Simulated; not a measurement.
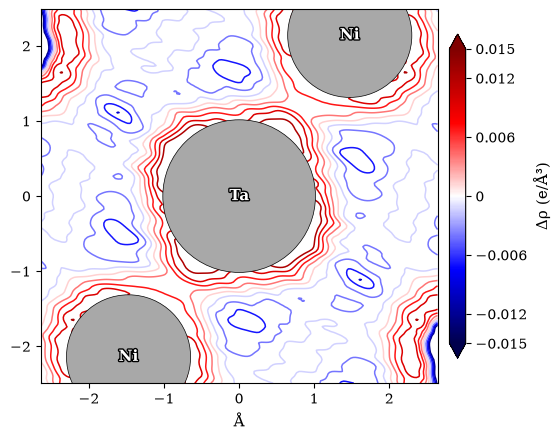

TaNi3. Difference of the valence pseudo-densities of two functionals at the same geometry, on the (11̄0) plane of the calculation cell: LDA less r2SCAN.

Space group I4/mmm; the program warned that a starting moment wasn't kept; spin-polarised, but the moments vanished.

Both computed with an electronic-structure code (plane waves, PAW), on the same k-point mesh. Grey discs cover the atomic cores.

Question: What does the difference map show?

Answer: Against r2SCAN, LDA gives more density around Ta (+0.008 e/Å³ on average at 1.2 Å from the nucleus), more density around Ni (+0.007 e/Å³ on average at 1.0 Å from the nucleus), less density in the space between the atoms (−0.004 e/Å³ on average) and a change of +0.009 e/Å³ at the midpoint of Ta–Ni.

Wall times with 4 atoms in the input: LDA single point, 21 s; r2SCAN single point, 63 s. They ran on 2 threads of Arm Neoverse V2. Each time covers all that its run computed. The hosts were shared, and the program was a development build.
